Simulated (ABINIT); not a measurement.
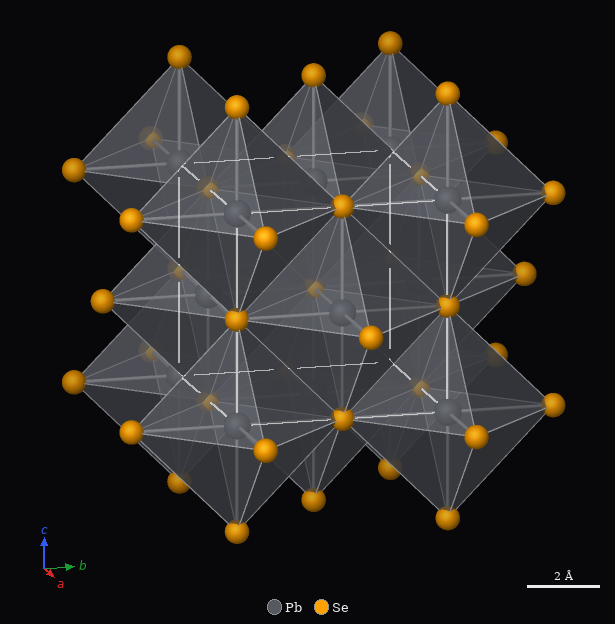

PbSe, rock salt (NaCl type), space group Fm-3m (No. 225), a = 6.121 Å, b = 6.121 Å, c = 6.121 Å, α = 90.00°, β = 90.00°, γ = 90.00°. The crystal in a polyhedral representation, seen slightly off an axis. The edges of the conventional unit cell are marked. Some neighbours outside the box are added. The cell is a measured structure from the Crystallography Open Database.

One fixed geometry was run with a growing share of exact exchange in a hybrid functional. Alike in all runs: ABINIT 10.8.3 (patched build); functional PBE0; potentials SG15 NC PBE v1.2; cutoff 490 eV; k mesh 6 × 6 × 6 on the run's cell of 2 atoms; occupations fermi-dirac, width 0.05 eV; no spin polarisation; no spin-orbit coupling.

| share of exact exchange | gap (eV) |
| --- | --- |
| 0.05 | 0.38 |
| 0.15 | 0.58 |
| 0.25 | ? |
| 0.35 | 1.06 |
| 0.50 | 1.48 |

How fast does the gap grow with the share, and what belongs in the row left out?

Answer. The line is gap = 0.23 eV + 2.44 eV × share, which gives 0.84 eV at 0.25. The run gave 0.81 eV.

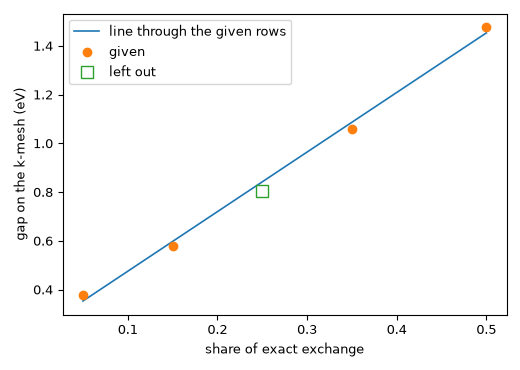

Gap against the share of exact exchange. Gaps are the least found on the k-mesh, which can miss the band edges.

Caveat: exact exchange is summed on a coarse mesh, which widens gaps by tenths of an eV; spin-orbit coupling is left out, which shifts the gaps of compounds of heavy elements; gaps of a few tenths of an eV or less are fragile: at this level of theory the bands may already be inverted off the mesh, while measured gaps, where the compound is known, are often wider than semilocal functionals give.

Run times: 5 timed runs behind this (PBE0 single point; inputs of 2 atoms) took 2.8 to 7.3 min of wall time each (median 4.9 min), on 4 MPI ranks of Arm Neoverse V1. Launch command: `mpirun --bind-to none -np 4 abinit run.abi > log 2>&1`. The hosts were shared with other jobs.
